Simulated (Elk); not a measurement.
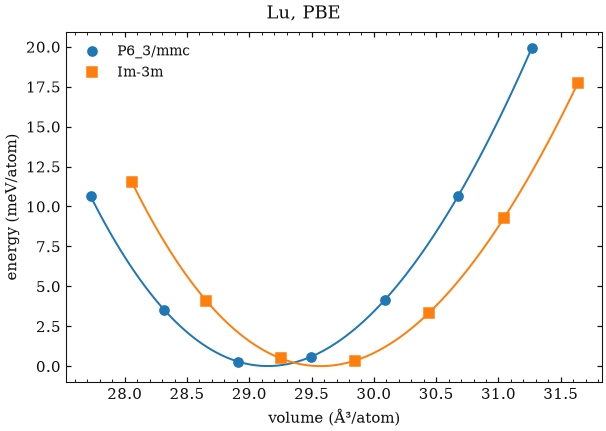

The plot gives the computed energy against volume, with one curve for each structure, for Lu. Each energy curve has its own zero, so the curves don't rank the structures.

Calculation (Elk 11.2.3 (patched build)): all-electron LAPW DFT, no spin polarisation; energies at scaled volumes of the given cell, shape and fractions fixed, counted from the fit's minimum, third-order Birch-Murnaghan fit. Level: PBE.

- occupations: Fermi–Dirac
- smearing width: 0.05 eV
- potentials: APW+lo converged

Settings that differ: P6_3/mmc: k mesh 9×9×5; Im-3m: k mesh 10×10×10.

Give the values behind the plot as a table.

P6_3/mmc:
```
volume (Å³/atom)  energy (meV/atom)
           27.73              10.64
           28.32               3.51
           28.91               0.29
           29.50               0.60
           30.09               4.15
           30.68              10.64
           31.27              19.93
```

Im-3m:
```
volume (Å³/atom)  energy (meV/atom)
           28.06              11.53
           28.65               4.11
           29.25               0.50
           29.85               0.33
           30.44               3.36
           31.04               9.25
           31.64              17.75
```

Keep in mind: the atomic fractions, and in a volume scan the shape, are frozen while scaling, which makes layered, chain and framework solids too stiff.

Timing: of two timed runs behind this (PBE single point), the shorter took 66 s of wall time and the longer 3.2 min, on 4 threads of Arm Neoverse V2 or Intel Xeon 6975P-C (Granite Rapids). Launch command: `OMP_NUM_THREADS=4 elk`. The hosts were shared with other jobs.
